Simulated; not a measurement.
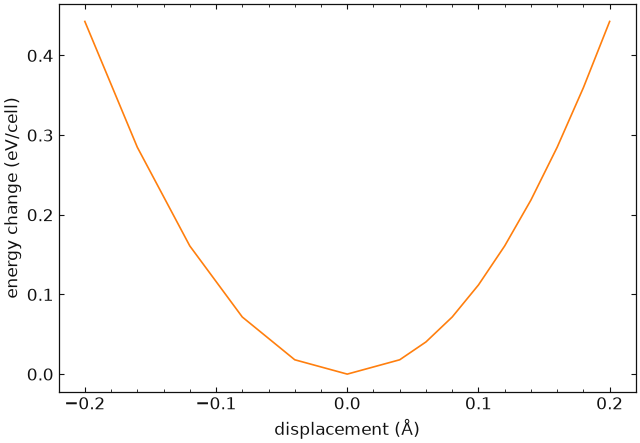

The figure shows the energy change against displacement for SiC, space group F-43m (No. 216).

Starting cell:
```
CELL_PARAMETERS angstrom
4.37973 0.00000 0.00000
0.00000 -4.37973 0.00000
0.00000 0.00000 -4.37973
ATOMIC_POSITIONS crystal
Si 0.00000 0.00000 0.00000
Si 0.50000 0.50000 0.00000
Si 0.50000 0.00000 0.50000
Si 0.00000 0.50000 0.50000
C 0.75000 0.75000 0.75000
C 0.25000 0.25000 0.75000
C 0.25000 0.75000 0.25000
C 0.75000 0.25000 0.25000
```

Method: one atom of a crystal moved along a line, all else fixed, by plane-wave density functional theory with PAW datasets, free energies less that of the undisturbed cell, pressure positive in compression; scalar-relativistic. Level: PBE, no spin polarisation.

wave cutoff 420 eV; k mesh 6×6×6; occupations Gaussian; smearing width 0.05 eV; k shift (0, 0, 0) (mesh steps); start relaxed; moved atom 5; direction (0, 0, 1) (Cartesian unit vector).

The points at displacement −0.16, −0.08, 0.04, 0.12 and 0.2 follow from computed ones by symmetry.

From this curve and the settings, what does the calculation give for the force along the direction (sum over moved atoms), pressure and gap on the k mesh at the same points?

The force along the direction (sum over moved atoms) falls from 4.36 eV/Å at displacement −0.20 Å to −4.36 eV/Å at 0.20 Å, and changes sign near 0.00 Å. The pressure goes from 1.420 GPa at displacement −0.20 Å to 1.420 GPa at 0.20 Å, not monotonically, with a low of 0.001 GPa at 0.00 Å. The gap on the k mesh stays open and runs from 1.129 eV at displacement −0.20 Å to 1.129 eV at 0.20 Å, with its largest value, 1.373 eV, at 0.00 Å.

```json
{"displacement (Å)": "-0.20", "force along the direction (sum over moved atoms) (eV/Å)": "4.36", "pressure (GPa)": "1.420", "gap on the k mesh (eV)": "1.129"}
{"displacement (Å)": "-0.16", "force along the direction (sum over moved atoms) (eV/Å)": "3.53", "pressure (GPa)": "0.914", "gap on the k mesh (eV)": "1.178"}
{"displacement (Å)": "-0.12", "force along the direction (sum over moved atoms) (eV/Å)": "2.67", "pressure (GPa)": "0.517", "gap on the k mesh (eV)": "1.227"}
{"displacement (Å)": "-0.08", "force along the direction (sum over moved atoms) (eV/Å)": "1.79", "pressure (GPa)": "0.231", "gap on the k mesh (eV)": "1.276"}
{"displacement (Å)": "-0.04", "force along the direction (sum over moved atoms) (eV/Å)": "0.90", "pressure (GPa)": "0.058", "gap on the k mesh (eV)": "1.325"}
{"displacement (Å)": "0.00", "force along the direction (sum over moved atoms) (eV/Å)": "0.00", "pressure (GPa)": "0.001", "gap on the k mesh (eV)": "1.373"}
{"displacement (Å)": "0.04", "force along the direction (sum over moved atoms) (eV/Å)": "-0.90", "pressure (GPa)": "0.058", "gap on the k mesh (eV)": "1.325"}
{"displacement (Å)": "0.06", "force along the direction (sum over moved atoms) (eV/Å)": "-1.34", "pressure (GPa)": "0.130", "gap on the k mesh (eV)": "1.301"}
{"displacement (Å)": "0.08", "force along the direction (sum over moved atoms) (eV/Å)": "-1.79", "pressure (GPa)": "0.231", "gap on the k mesh (eV)": "1.276"}
{"displacement (Å)": "0.10", "force along the direction (sum over moved atoms) (eV/Å)": "-2.23", "pressure (GPa)": "0.360", "gap on the k mesh (eV)": "1.252"}
{"displacement (Å)": "0.12", "force along the direction (sum over moved atoms) (eV/Å)": "-2.67", "pressure (GPa)": "0.517", "gap on the k mesh (eV)": "1.227"}
{"displacement (Å)": "0.14", "force along the direction (sum over moved atoms) (eV/Å)": "-3.10", "pressure (GPa)": "0.702", "gap on the k mesh (eV)": "1.203"}
{"displacement (Å)": "0.16", "force along the direction (sum over moved atoms) (eV/Å)": "-3.53", "pressure (GPa)": "0.914", "gap on the k mesh (eV)": "1.178"}
{"displacement (Å)": "0.18", "force along the direction (sum over moved atoms) (eV/Å)": "-3.95", "pressure (GPa)": "1.154", "gap on the k mesh (eV)": "1.154"}
{"displacement (Å)": "0.20", "force along the direction (sum over moved atoms) (eV/Å)": "-4.36", "pressure (GPa)": "1.420", "gap on the k mesh (eV)": "1.129"}
```

Run times: 10 of the runs behind this (PBE single point; inputs of 8 atoms) needed 4.3 to 8.4 s of wall time each (median 8.3 s), on one thread of Arm Neoverse V2. Launch command: `dft run input.yaml --threads 1 --pin off --max-ram 2560MiB --backend cpu --events-out ev --progress --plain --runs-dir out`. The hosts were shared, and the program was a development build.
